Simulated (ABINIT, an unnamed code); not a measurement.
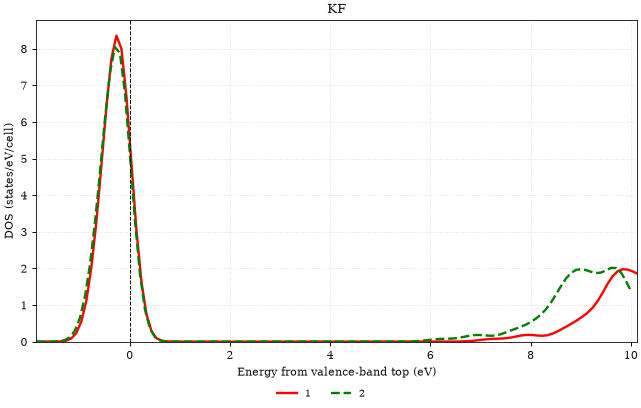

Total densities of states of rocksalt KF, space group Fm-3m (No. 225), 2 atoms in the primitive cell (cubic a = 5.344 Å), by two methods on the same cell. The DOS curves are built from the levels of the k mesh with Gaussians 0.55 eV wide, which also blur the band edges; ripples of that width can come from the mesh. Each is counted from its own valence-band top.

Q: Which curve is which? The methods: LDA (ABINIT), r2SCAN (unnamed-code LAPW).

A: 1 is r2SCAN (unnamed-code LAPW); 2 is LDA (ABINIT). r2SCAN (unnamed-code LAPW) gives a gap of 6.83 eV and LDA (ABINIT) gives a gap of 5.79 eV.

Settings. r2SCAN (unnamed-code LAPW): all-electron LAPW, no spin polarisation, no spin-orbit coupling, 9×9×9 k mesh, Fermi-Dirac smearing of 0.05 eV (unnamed code). LDA (ABINIT): JTH PAW LDA v2.0, no spin polarisation, no spin-orbit coupling, 9×9×9 k mesh, 626 eV cutoff, Fermi-Dirac smearing of 0.05 eV (ABINIT).

Gaps are the smallest over all k points computed. The two runs differ in program as well. LDA, GGA and most meta-GGA functionals understate gaps.

Wall-clock with 2 atoms in the input: r2SCAN band structure in the unnamed code, 11 s on one thread of Arm Neoverse V1. Time covers all that its run computed. The hosts were shared, and the unnamed code was a development build.
